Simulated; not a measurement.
**Single-point calculation, with input and output: Ta$_{8}$SeO$_{19}$ (part 2 of 2)**

Ta$_{8}$SeO$_{19}$ (defect cell, 28 atoms in the cell); DFT, PBEsol, plane waves, PAW, Ueff = 6 eV on Ta d, no spin polarisation; cutoff 420 eV, 2×2×2 k-mesh, Gaussian smearing of 0.01 eV. The structure derives from a Materials Project entry.

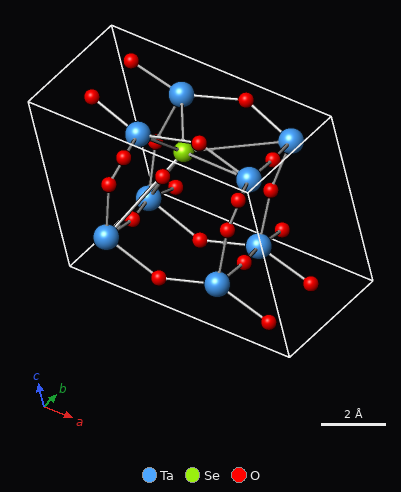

*The structure as given in the input (ball-and-stick view of the cell of the calculation, seen slightly off an axis). An atom can appear more than once, as a periodic image.*

Output, continued
```
--- Per-component energies (eV) ---
  E_band       = -2413.456546
  E_kinetic    = 6341.560653
  E_local      = -18697.733732  (includes V_loc(G=0)·N_el)
  E_nonlocal   = 462.212792
  E_hartree    = 7175.550646
  E_xc         = -3208.961486
  E_vxc        = -3485.191920  (∫ρ·V_xc dr)
  E_hubbard    = -0.543909  (on-site DFT+U / exact-exchange correction)
  E_vhub       = -1.087825  (the Hubbard potential's part of the band-sum identity)
  E_paw        = -70945.695592  (= ΣΔE_a)
  E_vpaw       = -1384.366047  (= ΣTr[D̂ρ^β])
  E_aug_tail   = 0.047283  (compensation charges beyond the density's cutoff)
  E_ewald      = -15689.246471
  E_core_change = 3.388092  (= ΣΔE_core)
  E_smearing   = -0.000000  (= −TS)
  E_closure    = 0.000000  (closes the sum)
  Σ components = -94559.421724   (vs F -94559.421724, Δ=0.00e0)
DFT+U double counting: amf (around mean field; hamiltonian.hubbard.double_counting)
--- Forces (eV/Å), atoms counted from 1 ---
  atom   1  Ta     0.01957630    -0.01128580     0.03942471
  atom   2  Ta     0.01957630     0.01128580     0.03942471
  atom   3  Ta     0.06172398    -0.00497477     0.02528918
  atom   4  Ta     0.06172398     0.00497477     0.02528918
  atom   5  Ta     0.06986152    -0.01688155    -0.02719027
  atom   6  Ta     0.06986152     0.01688155    -0.02719027
  atom   7  Ta     0.03907056    -0.00744792    -0.02861023
  atom   8  Ta     0.03907056     0.00744792    -0.02861023
  atom   9  Se    -0.04178588    -0.00000000     0.02327894
  atom  10  O     -0.00649838    -0.00000000     0.01702879
  atom  11  O     -0.01215325     0.00000000     0.00001952
  atom  12  O     -0.01947750     0.00000000    -0.00529031
  atom  13  O     -0.02434035     0.00000000    -0.02867536
  atom  14  O     -0.02257802     0.00000000    -0.00422783
  atom  15  O     -0.02902688     0.00000000    -0.02251534
  atom  16  O     -0.01837372     0.00000000    -0.01406309
  atom  17  O     -0.03231456     0.00323541     0.03359179
  atom  18  O     -0.03231456    -0.00323541     0.03359179
  atom  19  O     -0.01226629    -0.01407988     0.02364494
  atom  20  O     -0.01226629     0.01407988     0.02364494
  atom  21  O     -0.04330275    -0.00504710    -0.01475007
  atom  22  O     -0.04330275     0.00504710    -0.01475007
  atom  23  O     -0.01680773    -0.00565236    -0.03821162
  atom  24  O     -0.01680773     0.00565236    -0.03821162
  atom  25  O      0.01096289    -0.01687269    -0.02105142
  atom  26  O      0.01096289     0.01687269    -0.02105142
  atom  27  O     -0.00938650    -0.00280806     0.02509216
  atom  28  O     -0.00938650     0.00280806     0.02509216
  max |Σ_I F_I| component: 1.36e-5 eV/Å
--- Band table (eV; the first three rows and the last of 6) ---
  k-point 0: bands = ["-60.1012", "-60.1003", "-60.0612", "-60.0605", "-59.9948", "-59.9940", "-59.9553", "-59.9546", "-37.3588", "-37.3571", "-37.3148", "-37.2746", "-37.2727", "-26.8999", "-26.8506", "-26.8414", "-26.8304", "-26.8153", "-26.7715", "-26.7329", "-26.7017", "-26.6685", "-26.6572", "-26.6541", "-26.6254", "-26.6085", "-26.6001", "-26.5982", "-26.5938", "-26.5882", "-26.5609", "-26.5602", "-26.5404", "-26.5021", "-26.4884", "-26.4205", "-26.3819", "-10.8001", "-10.5054", "-9.9502", "-9.8894", "-9.7684", "-9.6206", "-9.5496", "-9.3792", "-9.3730", "-9.3078", "-9.2185", "-9.2050", "-9.1920", "-9.0712", "-8.9172", "-8.8982", "-7.8800", "-7.8091", "-7.7859", "-3.0976", "1.6680", "1.7113", "1.8067", "1.9316", "1.9571", "2.0314", "2.0931", "2.1229", "2.2873", "2.3461", "2.4838", "2.5661", "2.5732", "2.6539", "2.7598", "2.7741", "2.9850", "3.3529", "3.6429", "3.7055", "3.7276", "4.0597", "4.1056", "4.1289", "4.1905", "4.2668", "4.2935", "4.4874", "4.6494", "4.7016", "4.7832", "4.9681", "5.0467", "5.1427", "5.2540", "5.3599", "5.4278", "5.5282", "5.5505", "5.6425", "5.7075", "5.7110", "5.8234", "5.9777", "6.1050", "6.2821", "6.3451", "6.3601", "6.3965", "6.6572", "6.6781", "6.7264", "6.7725", "6.9611", "7.0829", "7.2405", "7.3139", "7.4050", "7.5266", "9.0018", "10.2942", "10.5025", "10.5803", "10.9553", "10.9737", "11.4595", "11.4969", "11.5856", "12.1911", "12.2629", "12.2674", "12.4273", "12.5085", "12.5485", "12.8493", "12.9639", "13.0302", "13.0397", "13.1165", "13.5019", "13.6730", "13.7297", "13.8920", "14.0089", "14.1150", "14.1765", "14.6403", "14.6418"]
  k-point 1: bands = ["-60.1009", "-60.1006", "-60.0610", "-60.0608", "-59.9945", "-59.9943", "-59.9552", "-59.9547", "-37.3588", "-37.3571", "-37.3148", "-37.2746", "-37.2727", "-26.8864", "-26.8687", "-26.8365", "-26.8354", "-26.8086", "-26.7824", "-26.7208", "-26.6944", "-26.6664", "-26.6622", "-26.6575", "-26.6306", "-26.6092", "-26.6043", "-26.5996", "-26.5907", "-26.5825", "-26.5803", "-26.5424", "-26.5398", "-26.5021", "-26.4880", "-26.4210", "-26.3820", "-10.6767", "-10.6246", "-9.9618", "-9.8672", "-9.7525", "-9.6594", "-9.5434", "-9.4863", "-9.3444", "-9.3349", "-9.2561", "-9.2102", "-9.0669", "-9.0363", "-8.9289", "-8.8945", "-7.8907", "-7.8143", "-7.7688", "-3.0985", "1.6349", "1.7664", "1.7839", "1.9369", "1.9447", "2.0077", "2.0833", "2.1272", "2.3509", "2.4036", "2.4244", "2.5517", "2.5858", "2.6733", "2.7292", "2.7351", "2.9802", "3.1377", "3.7457", "3.7497", "3.8798", "3.9639", "4.0542", "4.1581", "4.2228", "4.2841", "4.5048", "4.5126", "4.7537", "4.8236", "4.8962", "4.9192", "5.0165", "5.1178", "5.1967", "5.2960", "5.3306", "5.3585", "5.4180", "5.7531", "5.7685", "5.8193", "5.9383", "5.9877", "6.0531", "6.1942", "6.3305", "6.3720", "6.3937", "6.5096", "6.5794", "6.6599", "6.7508", "6.7935", "7.1052", "7.2566", "7.3529", "7.3931", "7.6051", "8.9594", "10.2365", "10.4702", "10.6526", "11.0050", "11.0483", "11.3213", "11.3849", "11.9558", "12.2078", "12.3062", "12.3894", "12.3914", "12.4961", "12.5498", "12.6325", "13.0008", "13.0479", "13.2679", "13.2963", "13.4684", "13.5918", "13.7320", "13.8182", "14.0505", "14.2402", "14.5381", "14.5692", "14.6699"]
  k-point 2: bands = ["-60.1008", "-60.1003", "-60.0606", "-60.0605", "-59.9942", "-59.9940", "-59.9548", "-59.9546", "-37.3588", "-37.3571", "-37.3148", "-37.2746", "-37.2727", "-26.8903", "-26.8635", "-26.8261", "-26.8251", "-26.8075", "-26.8072", "-26.7248", "-26.7065", "-26.6568", "-26.6500", "-26.6442", "-26.6183", "-26.6097", "-26.6048", "-26.5922", "-26.5919", "-26.5706", "-26.5624", "-26.5522", "-26.5459", "-26.4872", "-26.4758", "-26.4527", "-26.4332", "-10.6579", "-10.6389", "-9.9230", "-9.8976", "-9.7018", "-9.6698", "-9.5035", "-9.3758", "-9.3612", "-9.1495", "-9.1264", "-8.9242", "-8.9141", "-8.6635", "-8.6557", "-8.6211", "-8.6185", "-8.5620", "-8.5567", "-3.1510", "1.7759", "1.7998", "1.8625", "1.8642", "1.9324", "1.9812", "2.3229", "2.4851", "2.5087", "2.7061", "2.7680", "2.8464", "3.0451", "3.1404", "3.2266", "3.2462", "3.3561", "3.4813", "3.5136", "3.5721", "3.6340", "3.7213", "3.8178", "3.8475", "4.0536", "4.1547", "4.3542", "4.4770", "4.6134", "4.6858", "4.8154", "4.8254", "4.8979", "4.9748", "4.9840", "5.0585", "5.1567", "5.2368", "5.2877", "5.3690", "5.6550", "5.6874", "5.8380", "5.8442", "5.9026", "6.0843", "6.1419", "6.1827", "6.2735", "6.4615", "6.5419", "6.8019", "6.9663", "6.9905", "7.0295", "7.1463", "7.1885", "7.6115", "7.6996", "8.7955", "10.8569", "11.1301", "11.1951", "11.3129", "11.5008", "11.6476", "11.7128", "11.8182", "11.9027", "11.9965", "12.1439", "12.2099", "12.4720", "12.5006", "12.5586", "12.6293", "12.7931", "12.8907", "12.9810", "12.9986", "13.1080", "13.2562", "13.4310", "13.5193", "13.9458", "14.2057", "14.3394", "14.5781"]
  k-point 5: bands = ["-60.1006", "-60.1001", "-60.0604", "-60.0603", "-59.9941", "-59.9938", "-59.9546", "-59.9544", "-37.3588", "-37.3571", "-37.3148", "-37.2746", "-37.2727", "-26.8833", "-26.8554", "-26.8215", "-26.8176", "-26.7800", "-26.7770", "-26.7314", "-26.7295", "-26.6758", "-26.6622", "-26.6525", "-26.6230", "-26.6200", "-26.6155", "-26.5927", "-26.5888", "-26.5692", "-26.5618", "-26.5520", "-26.5459", "-26.4872", "-26.4759", "-26.4527", "-26.4332", "-10.2946", "-10.2583", "-10.1395", "-10.1206", "-9.6358", "-9.6200", "-9.5911", "-9.5389", "-9.4678", "-9.1320", "-9.1071", "-9.0346", "-9.0177", "-8.6546", "-8.6495", "-8.6279", "-8.6178", "-8.5607", "-8.5556", "-3.1499", "1.4909", "1.5130", "1.5776", "1.6143", "2.0421", "2.0522", "2.3686", "2.4703", "2.5435", "2.9481", "3.0726", "3.1317", "3.1877", "3.2198", "3.3256", "3.4072", "3.5351", "3.5540", "3.6134", "3.6811", "3.7138", "3.7956", "3.9621", "4.0299", "4.0847", "4.2403", "4.2722", "4.3960", "4.4227", "4.4861", "4.5743", "4.6508", "4.6927", "4.7794", "4.9318", "4.9951", "5.0551", "5.1688", "5.2580", "5.4958", "5.5978", "5.6543", "5.8391", "5.8952", "6.0482", "6.1078", "6.2697", "6.4262", "6.5949", "6.7452", "6.8438", "6.8518", "6.8836", "6.9515", "7.0446", "7.1496", "7.1825", "7.5555", "7.6278", "8.8400", "10.8309", "11.0795", "11.1505", "11.3100", "11.3959", "11.4989", "11.7187", "11.7906", "11.8717", "11.9642", "12.0319", "12.1232", "12.2126", "12.2656", "12.3668", "12.3929", "12.5403", "12.6320", "12.6681", "12.7443", "12.8984", "13.0523", "13.0751", "13.2031", "13.7341", "14.2714", "14.3546", "14.5142"]
Occupation matrices written to [file]
```

Results in brief

| quantity | value |
| --- | --- |
| outcome | converged |
| electrons treated | 234 |
| free energy | −94559.4217 eV |
| Fermi energy | 9.570 eV |
| gap on the k-point mesh | 1.14 eV |
| largest force (length of the vector) | 0.077 eV/Å |
| hardware | 4 threads of Arm Neoverse V1, 24 GiB of memory available, shared host |
| wall time | 19 s (CPU time 71 s) |
| peak memory | 1.7 GiB |

Remarks

Settings noted for this run: scf.eigensolver.kind set to davidson; hamiltonian.hubbard set to {"sites": [{"species": "Ta", "l": "d", "u_eff": 6.0}], "double_counting": "amf"}. Spin–orbit coupling is left out, which matters for Ta.
